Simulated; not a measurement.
# NaBi: the cost of one run

Method: DFT PBE, scalar-relativistic, plane waves, PAW.

### Step 1. The starting structure

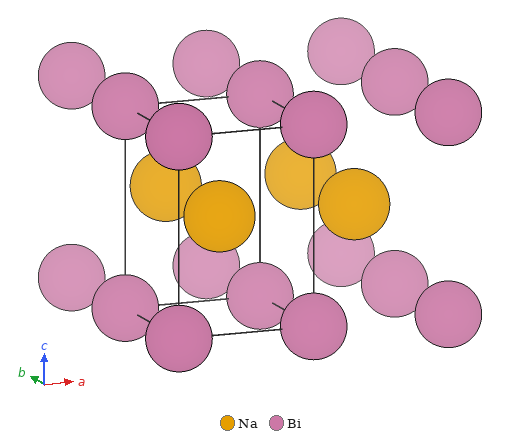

The starting structure, seen slightly off an axis (sodium amber, bismuth pink). 2×2×1 cells are drawn. Atoms on the faces are drawn again on the opposite ones.

As a file:

```cif
data_structure
_symmetry_space_group_name_H-M 'P 1'
_symmetry_Int_Tables_number 1
_cell_length_a 3.4052
_cell_length_b 3.4052
_cell_length_c 4.8671
_cell_angle_alpha 90.000
_cell_angle_beta 90.000
_cell_angle_gamma 90.000
_cell_volume 56.44
loop_
_atom_site_label
_atom_site_type_symbol
_atom_site_fract_x
_atom_site_fract_y
_atom_site_fract_z
_atom_site_occupancy
Na1 Na 0.50000 0.50000 0.50000 1
Bi1 Bi 0.00000 0.00000 0.00000 1
```

This is candidate A: structure listed in a database for this formula (P4/mmm, No. 123).

(A quick probe on a coarse mesh, which set the mesh and smearing, is not shown.)

### Step 3. The relaxation (candidate A)

Contents of input.yaml:

```yaml
crystal:
  lattice:
    - [3.40520362, 0.0, 0.0]
    - [0.0, 3.40520362, 0.0]
    - [0.0, 0.0, 4.86713862]
  atoms:
    - { symbol: Na, position: [0.5, 0.5, 0.5] }
    - { symbol: Bi, position: [0.0, 0.0, 0.0] }
basis:
  ecutwfc: 420
kpoints:
  mp_grid: { grid: [16, 16, 12] }
hamiltonian:
  xc: pbe
scf:
  occupations: { method: gaussian, width: 0.1 }
output:
  forces: true
  stress: true
  eigenvalues: true
relax:
  adjacent_minimum: "off"
  f_tol: 0.01
  max_steps: 80
  cell: { stress_tol: 0.05 }
```

The run is started by

```bash
$ dft run input.yaml --threads 1 --pin off --max-ram 2560MiB --backend cpu --events-out ev --progress --plain --runs-dir out
```

Q: Estimate wall time and peak memory on 1 thread of Arm Neoverse V1, shared host.

About 84 s, with a peak of 0.52 GiB.
